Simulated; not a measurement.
## PtTe: molecular dynamics (part 3 of 3)

Continued. System: PtTe (16 atoms in the cell). Method: DFT, r2SCAN, plane waves, PAW; cutoff 500 eV, 3×3×2 k-mesh, Fermi–Dirac smearing of 0.146 eV. The structure derives from an entry of the Crystallography Open Database. The run did not end well. The geometry comes from this level: r2SCAN. It belongs to a series of runs on one base structure; here: npt_langevin at 1700 K.

Geometry of the input (Å; fractional positions):
```
8.4971  0.0000  0.0000
-4.2486  7.3587  0.0000
0.0000  0.0000  5.5970
Te 0.1667  0.3333  0.2500
Te 0.3333  0.1667  0.7500
Pt 0.0000  0.0000  0.0000
Pt 0.0000  0.0000  0.5000
Te 0.1667  0.8333  0.2500
Te 0.3333  0.6667  0.7500
Pt -0.0000  0.5000  0.0000
Pt -0.0000  0.5000  0.5000
Te 0.6667  0.3333  0.2500
Te 0.8333  0.1667  0.7500
Pt 0.5000  -0.0000  0.0000
Pt 0.5000  -0.0000  0.5000
Te 0.6667  0.8333  0.2500
Te 0.8333  0.6667  0.7500
Pt 0.5000  0.5000  0.0000
Pt 0.5000  0.5000  0.5000
```

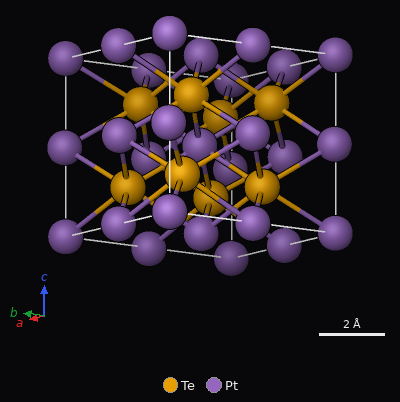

**Figure 1.** The geometry at step 10 of the log (ball-and-stick view of the cell of the calculation, seen at an oblique angle).

### Trajectory as extended XYZ, continued
```
16
Lattice="8.4966 0.0000 0.0000 -4.2483 7.3583 0.0000 0.0000 0.0000 5.5966" Properties=species:S:1:pos:R:3:forces:R:3 step=5 time_fs=5.0 energy=-156256.31931 temperature=1571.2 pressure_GPa=1.14
Te   -0.0110    2.4700    1.3813    0.0237  -0.0984   0.0323
Te    2.1269    1.2533    4.2209    0.0089  -0.2703  -0.0957
Pt    0.0082    0.0011   -0.0011   -0.0290  -0.0070  -0.0362
Pt    0.0008    0.0197    2.7951    0.0311  -0.0550   0.0401
Te   -2.1388    6.0983    1.4084    0.0338   0.2565  -0.0050
Te    0.0099    4.8860    4.1732   -0.0183   0.1196   0.0672
Pt   -2.1367    3.6807   -0.0165    0.0342  -0.0634   0.0801
Pt   -2.1360    3.6857    2.7907    0.0250  -0.0631  -0.0281
Te    4.2311    2.4663    1.4017    0.1401  -0.2445   0.0705
Te    6.3767    1.2366    4.1889   -0.0631  -0.1065  -0.0138
Pt    4.2488   -0.0095    0.0037   -0.0260   0.0142  -0.0850
Pt    4.2488   -0.0280    2.7922   -0.0456   0.0971   0.0845
Te    2.1209    6.1385    1.3990    0.0657   0.0391  -0.0339
Te    4.2422    4.8717    4.2181   -0.0042   0.3041  -0.0434
Pt    2.1314    3.6712    0.0253   -0.0647   0.0743  -0.1863
Pt    2.1473    3.6853    2.7974   -0.1116   0.0035   0.1528
16
Lattice="8.4970 0.0000 0.0000 -4.2485 7.3586 0.0000 0.0000 0.0000 5.5968" Properties=species:S:1:pos:R:3:forces:R:3 step=6 time_fs=6.0 energy=-156256.30646 temperature=1565.7 pressure_GPa=1.15
Te   -0.0131    2.4729    1.3774    0.0251  -0.1133   0.0393
Te    2.1261    1.2588    4.2256    0.0173  -0.3277  -0.1136
Pt    0.0100    0.0018   -0.0009   -0.0347  -0.0133  -0.0420
Pt    0.0007    0.0240    2.7948    0.0386  -0.0661   0.0443
Te   -2.1404    6.0916    1.4105    0.0301   0.3105  -0.0067
Te    0.0119    4.8818    4.1686   -0.0242   0.1479   0.0781
Pt   -2.1388    3.6813   -0.0198    0.0408  -0.0807   0.1006
Pt   -2.1390    3.6875    2.7895    0.0309  -0.0818  -0.0355
Te    4.2270    2.4681    1.4025    0.1741  -0.2869   0.0843
Te    6.3786    1.2385    4.1871   -0.0834  -0.1272  -0.0171
Pt    4.2488   -0.0119    0.0049   -0.0295   0.0186  -0.1153
Pt    4.2489   -0.0331    2.7905   -0.0523   0.1138   0.1122
Te    2.1202    6.1392    1.3981    0.0814   0.0498  -0.0367
Te    4.2409    4.8645    4.2229   -0.0023   0.3662  -0.0530
Pt    2.1321    3.6696    0.0293   -0.0778   0.0897  -0.2103
Pt    2.1516    3.6875    2.7979   -0.1341   0.0004   0.1712
16
Lattice="8.4972 0.0000 0.0000 -4.2486 7.3588 0.0000 0.0000 0.0000 5.5970" Properties=species:S:1:pos:R:3:forces:R:3 step=7 time_fs=7.0 energy=-156256.29157 temperature=1533.7 pressure_GPa=1.15
Te   -0.0148    2.4762    1.3733    0.0232  -0.1288   0.0469
Te    2.1253    1.2643    4.2295    0.0256  -0.3858  -0.1281
Pt    0.0119    0.0022   -0.0003   -0.0413  -0.0180  -0.0525
Pt    0.0008    0.0286    2.7942    0.0464  -0.0757   0.0526
Te   -2.1416    6.0850    1.4125    0.0250   0.3628  -0.0088
Te    0.0142    4.8780    4.1645   -0.0328   0.1748   0.0867
Pt   -2.1408    3.6819   -0.0232    0.0474  -0.0976   0.1242
Pt   -2.1416    3.6894    2.7886    0.0365  -0.1006  -0.0449
Te    4.2229    2.4695    1.4038    0.2098  -0.3275   0.0964
Te    6.3809    1.2405    4.1855   -0.1034  -0.1475  -0.0208
Pt    4.2485   -0.0145    0.0065   -0.0314   0.0240  -0.1451
Pt    4.2496   -0.0379    2.7891   -0.0596   0.1300   0.1388
Te    2.1196    6.1399    1.3973    0.0966   0.0609  -0.0369
Te    4.2388    4.8575    4.2281    0.0068   0.4264  -0.0625
Pt    2.1327    3.6679    0.0334   -0.0908   0.1046  -0.2317
Pt    2.1562    3.6895    2.7988   -0.1577  -0.0022   0.1857
16
Lattice="8.4976 0.0000 0.0000 -4.2488 7.3592 0.0000 0.0000 0.0000 5.5973" Properties=species:S:1:pos:R:3:forces:R:3 step=8 time_fs=8.0 energy=-156256.27465 temperature=1538.7 pressure_GPa=1.17
Te   -0.0164    2.4797    1.3687    0.0217  -0.1448   0.0577
Te    2.1243    1.2700    4.2330    0.0337  -0.4470  -0.1414
Pt    0.0141    0.0020    0.0006   -0.0491  -0.0202  -0.0665
Pt    0.0009    0.0329    2.7934    0.0542  -0.0833   0.0644
Te   -2.1433    6.0783    1.4150    0.0222   0.4176  -0.0139
Te    0.0165    4.8749    4.1611   -0.0408   0.1996   0.0935
Pt   -2.1427    3.6828   -0.0269    0.0533  -0.1155   0.1492
Pt   -2.1439    3.6914    2.7878    0.0402  -0.1200  -0.0542
Te    4.2193    2.4706    1.4050    0.2448  -0.3660   0.1081
Te    6.3837    1.2427    4.1846   -0.1230  -0.1680  -0.0277
Pt    4.2482   -0.0175    0.0080   -0.0331   0.0308  -0.1718
Pt    4.2507   -0.0425    2.7881   -0.0682   0.1457   0.1624
Te    2.1190    6.1407    1.3969    0.1113   0.0700  -0.0365
Te    4.2363    4.8508    4.2330    0.0196   0.4840  -0.0687
Pt    2.1334    3.6663    0.0376   -0.1046   0.1203  -0.2476
Pt    2.1610    3.6913    2.8004   -0.1820  -0.0032   0.1930
16
Lattice="8.4983 0.0000 0.0000 -4.2491 7.3597 0.0000 0.0000 0.0000 5.5977" Properties=species:S:1:pos:R:3:forces:R:3 step=9 time_fs=9.0 energy=-156256.25578 temperature=1435.7 pressure_GPa=1.12
Te   -0.0180    2.4837    1.3634    0.0193  -0.1633   0.0737
Te    2.1231    1.2758    4.2366    0.0425  -0.5075  -0.1566
Pt    0.0161    0.0017    0.0013   -0.0573  -0.0213  -0.0771
Pt    0.0007    0.0371    2.7928    0.0624  -0.0890   0.0729
Te   -2.1453    6.0714    1.4175    0.0212   0.4773  -0.0195
Te    0.0180    4.8724    4.1584   -0.0446   0.2221   0.0968
Pt   -2.1450    3.6839   -0.0309    0.0609  -0.1337   0.1777
Pt   -2.1461    3.6933    2.7871    0.0438  -0.1400  -0.0651
Te    4.2163    2.4718    1.4062    0.2763  -0.4052   0.1212
Te    6.3866    1.2451    4.1846   -0.1410  -0.1899  -0.0392
Pt    4.2480   -0.0204    0.0093   -0.0356   0.0378  -0.1915
Pt    4.2522   -0.0469    2.7878   -0.0782   0.1605   0.1792
Te    2.1182    6.1416    1.3967    0.1259   0.0791  -0.0346
Te    4.2341    4.8447    4.2380    0.0273   0.5381  -0.0746
Pt    2.1343    3.6649    0.0416   -0.1180   0.1375  -0.2636
Pt    2.1656    3.6927    2.8022   -0.2049  -0.0025   0.2003
16
Lattice="8.4992 0.0000 0.0000 -4.2496 7.3605 0.0000 0.0000 0.0000 5.5983" Properties=species:S:1:pos:R:3:forces:R:3 step=10 time_fs=10.0 energy=-156256.23472 temperature=1533.1 pressure_GPa=1.19
Te   -0.0195    2.4880    1.3574    0.0154  -0.1841   0.0937
Te    2.1218    1.2815    4.2406    0.0508  -0.5672  -0.1747
Pt    0.0180    0.0016    0.0022   -0.0655  -0.0217  -0.0871
Pt   -0.0002    0.0412    2.7924    0.0724  -0.0937   0.0799
Te   -2.1474    6.0645    1.4197    0.0194   0.5401  -0.0231
Te    0.0189    4.8701    4.1561   -0.0448   0.2434   0.0969
Pt   -2.1479    3.6852   -0.0350    0.0712  -0.1514   0.2078
Pt   -2.1485    3.6950    2.7865    0.0474  -0.1596  -0.0766
Te    4.2136    2.4735    1.4073    0.3062  -0.4465   0.1352
Te    6.3897    1.2478    4.1850   -0.1590  -0.2137  -0.0523
Pt    4.2479   -0.0231    0.0104   -0.0380   0.0440  -0.2063
Pt    4.2537   -0.0515    2.7879   -0.0879   0.1755   0.1911
Te    2.1172    6.1426    1.3967    0.1394   0.0883  -0.0320
Te    4.2322    4.8392    4.2432    0.0316   0.5901  -0.0820
Pt    2.1350    3.6635    0.0453   -0.1310   0.1566  -0.2794
Pt    2.1700    3.6940    2.8038   -0.2274   0.0000   0.2090
16
Lattice="8.5005 0.0000 0.0000 -4.2502 7.3616 0.0000 0.0000 0.0000 5.5992" Properties=species:S:1:pos:R:3:forces:R:3 step=11 time_fs=11.0 energy=-156256.21087 temperature=1544.9 pressure_GPa=1.19
Te   -0.0208    2.4926    1.3513    0.0106  -0.2070   0.1148
Te    2.1207    1.2873    4.2451    0.0577  -0.6290  -0.1945
Pt    0.0200    0.0011    0.0033   -0.0742  -0.0213  -0.0983
Pt   -0.0011    0.0452    2.7922    0.0821  -0.0979   0.0876
Te   -2.1495    6.0574    1.4219    0.0168   0.6059  -0.0277
Te    0.0202    4.8680    4.1539   -0.0478   0.2628   0.0977
Pt   -2.1510    3.6864   -0.0389    0.0824  -0.1692   0.2321
Pt   -2.1507    3.6966    2.7858    0.0502  -0.1813  -0.0818
Te    4.2109    2.4752    1.4080    0.3375  -0.4883   0.1513
Te    6.3930    1.2502    4.1857   -0.1753  -0.2358  -0.0662
Pt    4.2479   -0.0258    0.0118   -0.0410   0.0504  -0.2206
Pt    4.2555   -0.0565    2.7885   -0.0977   0.1911   0.2019
Te    2.1160    6.1437    1.3969    0.1558   0.0976  -0.0307
Te    4.2302    4.8337    4.2483    0.0388   0.6427  -0.0887
Pt    2.1361    3.6624    0.0487   -0.1452   0.1761  -0.2928
Pt    2.1747    3.6952    2.8053   -0.2507   0.0031   0.2160
16
Lattice="8.5021 0.0000 0.0000 -4.2511 7.3630 0.0000 0.0000 0.0000 5.6002" Properties=species:S:1:pos:R:3:forces:R:3 step=12 time_fs=12.0 energy=-156256.18437 temperature=1624.7 pressure_GPa=1.23
Te   -0.0224    2.4970    1.3458    0.0081  -0.2291   0.1330
Te    2.1197    1.2933    4.2498    0.0645  -0.6912  -0.2123
Pt    0.0227    0.0004    0.0044   -0.0847  -0.0204  -0.1114
Pt   -0.0018    0.0492    2.7917    0.0910  -0.1017   0.0975
Te   -2.1516    6.0500    1.4245    0.0144   0.6779  -0.0363
Te    0.0214    4.8660    4.1517   -0.0501   0.2799   0.1009
Pt   -2.1542    3.6875   -0.0421    0.0943  -0.1879   0.2468
Pt   -2.1530    3.6984    2.7847    0.0534  -0.2069  -0.0759
Te    4.2087    2.4768    1.4087    0.3666  -0.5303   0.1663
Te    6.3962    1.2525    4.1862   -0.1878  -0.2567  -0.0788
Pt    4.2483   -0.0289    0.0133   -0.0444   0.0570  -0.2344
Pt    4.2579   -0.0619    2.7893   -0.1091   0.2067   0.2115
Te    2.1149    6.1453    1.3970    0.1740   0.1040  -0.0308
Te    4.2287    4.8281    4.2530    0.0453   0.6955  -0.0924
Pt    2.1376    3.6615    0.0526   -0.1610   0.1962  -0.3092
Pt    2.1797    3.6963    2.8069   -0.2743   0.0070   0.2254
16
Lattice="8.5042 0.0000 0.0000 -4.2521 7.3649 0.0000 0.0000 0.0000 5.6016" Properties=species:S:1:pos:R:3:forces:R:3 step=13 time_fs=13.0 energy=-156256.15590 temperature=1637.2 pressure_GPa=1.20
Te   -0.0242    2.5010    1.3409    0.0063  -0.2474   0.1477
Te    2.1185    1.2991    4.2546    0.0734  -0.7512  -0.2279
Pt    0.0256   -0.0002    0.0056   -0.0973  -0.0190  -0.1250
Pt   -0.0023    0.0535    2.7914    0.0986  -0.1051   0.1080
Te   -2.1542    6.0429    1.4272    0.0156   0.7516  -0.0463
Te    0.0222    4.8641    4.1495   -0.0497   0.2970   0.1052
Pt   -2.1576    3.6888   -0.0453    0.1065  -0.2075   0.2578
Pt   -2.1561    3.7005    2.7832    0.0580  -0.2346  -0.0642
Te    4.2068    2.4781    1.4096    0.3937  -0.5691   0.1803
Te    6.3993    1.2551    4.1867   -0.1977  -0.2773  -0.0894
Pt    4.2493   -0.0316    0.0148   -0.0490   0.0623  -0.2505
Pt    4.2613   -0.0673    2.7902   -0.1234   0.2210   0.2228
Te    2.1139    6.1477    1.3970    0.1926   0.1053  -0.0312
Te    4.2275    4.8230    4.2579    0.0494   0.7455  -0.0956
Pt    2.1394    3.6605    0.0568   -0.1782   0.2173  -0.3266
Pt    2.1850    3.6975    2.8089   -0.2988   0.0113   0.2349
16
Lattice="8.5072 0.0000 0.0000 -4.2536 7.3674 0.0000 0.0000 0.0000 5.6036" Properties=species:S:1:pos:R:3:forces:R:3 step=14 time_fs=14.0 energy=-156256.12576 temperature=1570.8 pressure_GPa=1.09
Te   -0.0253    2.5050    1.3363   -0.0006  -0.2642   0.1616
Te    2.1173    1.3048    4.2601    0.0819  -0.8082  -0.2438
Pt    0.0282   -0.0008    0.0066   -0.1095  -0.0171  -0.1371
Pt   -0.0026    0.0576    2.7915    0.1034  -0.1065   0.1178
Te   -2.1580    6.0365    1.4296    0.0198   0.8237  -0.0556
Te    0.0225    4.8628    4.1473   -0.0481   0.3137   0.1093
Pt   -2.1607    3.6907   -0.0487    0.1168  -0.2279   0.2676
Pt   -2.1600    3.7029    2.7818    0.0642  -0.2638  -0.0514
Te    4.2053    2.4791    1.4106    0.4208  -0.6040   0.1955
Te    6.4025    1.2577    4.1878   -0.2034  -0.2961  -0.1011
Pt    4.2508   -0.0342    0.0167   -0.0542   0.0663  -0.2688
Pt    4.2651   -0.0722    2.7913   -0.1373   0.2321   0.2344
Te    2.1132    6.1507    1.3969    0.2091   0.1071  -0.0303
Te    4.2262    4.8182    4.2634    0.0565   0.7931  -0.0993
Pt    2.1412    3.6600    0.0610   -0.1941   0.2377  -0.3434
Pt    2.1908    3.6992    2.8112   -0.3253   0.0142   0.2444
16
Lattice="8.5108 0.0000 0.0000 -4.2554 7.3706 0.0000 0.0000 0.0000 5.6060" Properties=species:S:1:pos:R:3:forces:R:3 step=15 time_fs=15.0 energy=-156256.09380 temperature=1600.1 pressure_GPa=1.02
Te   -0.0262    2.5093    1.3323   -0.0092  -0.2818   0.1728
Te    2.1162    1.3106    4.2656    0.0887  -0.8644  -0.2578
Pt    0.0303   -0.0013    0.0078   -0.1207  -0.0148  -0.1497
Pt   -0.0027    0.0617    2.7916    0.1070  -0.1065   0.1288
Te   -2.1619    6.0306    1.4317    0.0232   0.8954  -0.0652
Te    0.0228    4.8619    4.1455   -0.0470   0.3305   0.1131
Pt   -2.1637    3.6930   -0.0519    0.1257  -0.2493   0.2734
Pt   -2.1642    3.7054    2.7803    0.0709  -0.2929  -0.0345
Te    4.2040    2.4798    1.4117    0.4481  -0.6360   0.2092
Te    6.4059    1.2603    4.1891   -0.2068  -0.3134  -0.1115
Pt    4.2524   -0.0370    0.0186   -0.0588   0.0700  -0.2882
Pt    4.2690   -0.0770    2.7924   -0.1498   0.2414   0.2466
Te    2.1128    6.1539    1.3966    0.2243   0.1094  -0.0292
Te    4.2252    4.8140    4.2687    0.0661   0.8382  -0.1010
Pt    2.1432    3.6595    0.0652   -0.2088   0.2585  -0.3588
Pt    2.1973    3.7015    2.8138   -0.3530   0.0157   0.2521
```

### Outcome

```csv
quantity,value
outcome,stopped at the time limit
mean temperature over the second half,1561 K
trajectory,"15 steps, 15 fs"
ensemble,npt_langevin
temperature in the input,1700 K
time step,1.0 fs
space group of the start (tolerance 0.01 Å),P6₃/mmc (194)
hardware,"4 threads of Arm Neoverse V2, 24 GiB of memory available, shared host"
wall time,7.6 min (CPU time 30 min)
peak memory,2.8 GiB
```

### What went wrong

The run was cut off by its time limit, so the output is incomplete.
